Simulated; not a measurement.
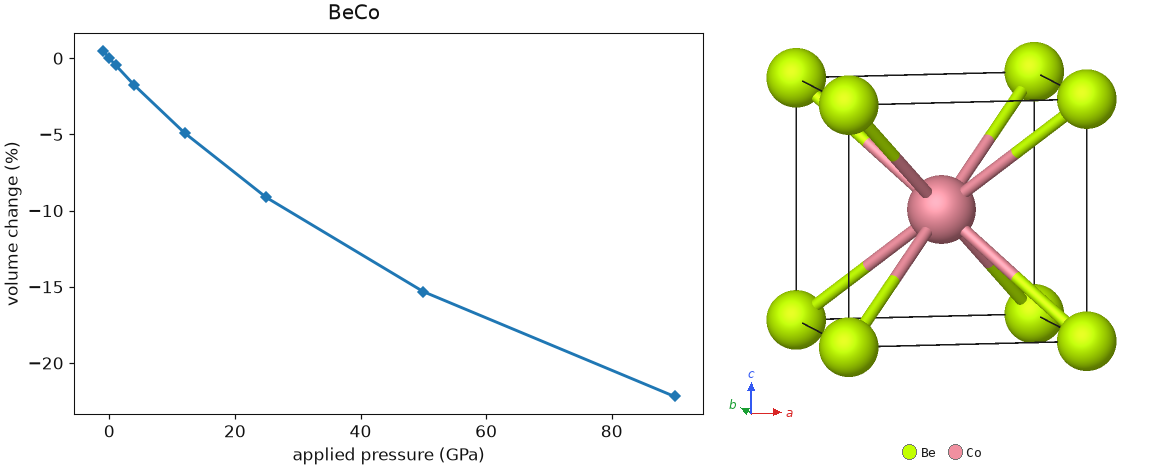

The picture above shows the volume change against applied pressure for BeCo, space group Pm-3m (No. 221). The conventional cell is drawn beside the plot.

The given structure:
```yaml
crystal:
  lattice:
    - [2.56573, 0.00000, 0.00000]
    - [0.00000, 2.56573, 0.00000]
    - [0.00000, 0.00000, 2.56573]
  atoms:
    - { symbol: Be, position: [0.00000, 0.00000, 0.00000] }
    - { symbol: Co, position: [0.50000, 0.50000, 0.50000] }
```

Calculation: volume, enthalpy and cell of a crystal along a series of hydrostatic pressures at zero temperature, keeping its symmetry; changes are against the given cell; the k mesh follows the cell and the gap; plane waves with PAW datasets, Γ-centred k mesh; energies extrapolated to zero smearing. Level: PBEsol, collinear spin.

```
                        setting     value
                    wave cutoff    420 eV
                    occupations  Gaussian
        k mesh at zero pressure  16×16×16
smearing width at zero pressure    0.1 eV
```

From this curve and the settings, what does the calculation give for the change of a, cell moment and enthalpy change at the same points?

The change of a falls from 0.17 % at applied pressure −1 GPa to −8.03 % at 90 GPa. The cell moment falls from 0.40 μB at applied pressure −1 GPa to 0.00 μB at 90 GPa; the moment is lost at 90 GPa. The enthalpy change rises from −0.05 eV/atom at applied pressure −1 GPa to 4.12 eV/atom at 90 GPa.

```json
{"applied pressure (GPa)": "-1", "change of a (%)": "0.17", "cell moment (μB)": "0.40", "enthalpy change (eV/atom)": "-0.05"}
{"applied pressure (GPa)": "0", "change of a (%)": "0.00", "cell moment (μB)": "0.39", "enthalpy change (eV/atom)": "0.00"}
{"applied pressure (GPa)": "1", "change of a (%)": "-0.15", "cell moment (μB)": "0.39", "enthalpy change (eV/atom)": "0.05"}
{"applied pressure (GPa)": "4", "change of a (%)": "-0.60", "cell moment (μB)": "0.38", "enthalpy change (eV/atom)": "0.21"}
{"applied pressure (GPa)": "12", "change of a (%)": "-1.66", "cell moment (μB)": "0.36", "enthalpy change (eV/atom)": "0.62"}
{"applied pressure (GPa)": "25", "change of a (%)": "-3.14", "cell moment (μB)": "0.32", "enthalpy change (eV/atom)": "1.25"}
{"applied pressure (GPa)": "50", "change of a (%)": "-5.39", "cell moment (μB)": "0.21", "enthalpy change (eV/atom)": "2.41"}
{"applied pressure (GPa)": "90", "change of a (%)": "-8.03", "cell moment (μB)": "0.00", "enthalpy change (eV/atom)": "4.12"}
```

Caveats: far from the equilibrium volume; starting moments lost.

Run times: 8 timed runs behind this (inputs of 2 atoms) took 15 to 39 s of wall time each (median 30 s), on one thread of Arm Neoverse V1. For example: PBEsol cell relaxation, 22 s. Launch command of the longest: `dft run input.yaml --threads 1 --pin off --max-ram 2560MiB --backend cpu --events-out ev --progress --plain --runs-dir out`. The hosts were shared with other jobs. The program was a development build.
